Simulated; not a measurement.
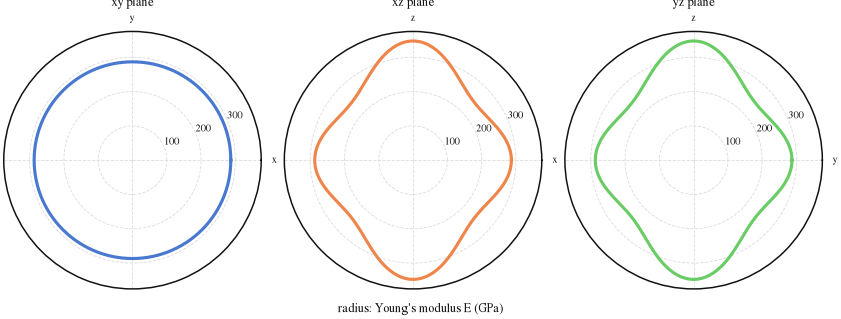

The figure shows the Young's modulus as a function of direction in the xy, xz and yz planes.

Calculation: plane-wave DFT, no spin polarisation; elastic constants in Voigt order on the axes of the given cell. Level: PBE.

> For which of these solids was it computed?
A. KBr, Fm-3m (No. 225), 35.9 Å³/atom
B. CaO, Fm-3m (No. 225), 13.9 Å³/atom
C. GaN, P6_3mc (No. 186), 11.3 Å³/atom

C, GaN: E along x, y, z: 287, 287, 348 GPa. The others give: KBr, E along x, y, z: 37, 37, 37 GPa; CaO, E along x, y, z: 189, 189, 189 GPa.

For GaN, limits of the calculation: cell stressed by over 3 GPa.

Cost: 3 timed runs behind this (PBE elastic-constant) took 2.7 s to 2.4 min of wall time each, on 2 threads of various Arm Neoverse and Intel Xeon processors. Shared hosts; development build.
